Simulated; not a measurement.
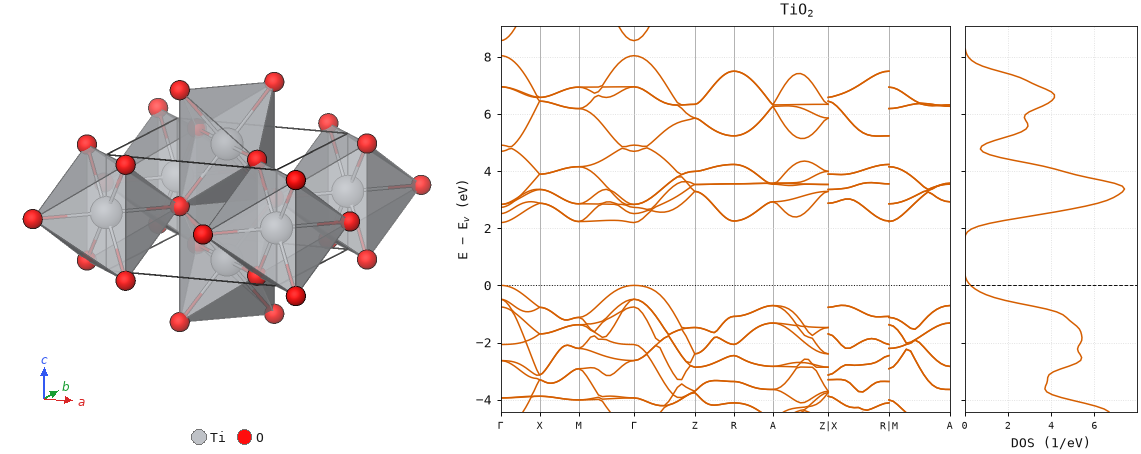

Band structure and density of states, beside the structure. Energies are counted from the top of the valence band. The DOS curve is built from the levels of the k mesh with Gaussians 0.55 eV wide, which also blur the band edges; ripples of that width can come from the mesh.

System: rutile TiO₂, space group P4_2/mnm (No. 136), 6 atoms in the cell.

```
Ti O
1.0
     4.59984    0.00000    0.00000
     0.00000    4.59984    0.00000
     0.00000    0.00000    2.95921
Ti O
2 4
Cartesian
  0.0000 0.0000 1.4796
  2.2999 2.2999 0.0000
  1.3998 1.3998 1.4796
  0.9001 3.6997 0.0000
  3.6997 0.9001 0.0000
  3.2000 3.2000 1.4796
```

Computed with an electronic-structure code: r2SCAN, built-in PAW, no spin polarisation, no spin-orbit coupling, 6×6×9 k mesh, 500 eV cutoff, Fermi-Dirac smearing of 0.05 eV.

Question: Is there a gap? Give its size, its kind and where the band edges lie.

Answer: The bands leave a gap. The gap along this path is 2.20 eV and direct: both edges lie at Γ. At M the lowest conduction band lies only 0.04 eV higher.

Question: How many bands meet at the valence-band top?

Answer: The top valence level at Γ is a single band, not degenerate (spin aside).

Question: How much do the top valence band and the lowest conduction band disperse along the path?

Answer: The top valence band spans 1.7 eV and the lowest conduction band 1.1 eV.

The PAW data sets were made with another functional. LDA, GGA and most meta-GGA functionals understate gaps. The cell is a database's computed one.

Time and hardware: the r2SCAN band structure behind this (6 atoms in its input) took 16 s of wall time on 2 threads of Arm Neoverse V1, with a peak memory of 0.53 GiB. Command: `dft run input.yaml --threads 2 --pin off --max-ram 5120MiB --backend cpu --events-out ev --progress --plain --runs-dir out`. The host was shared with other jobs. The program was a development build.
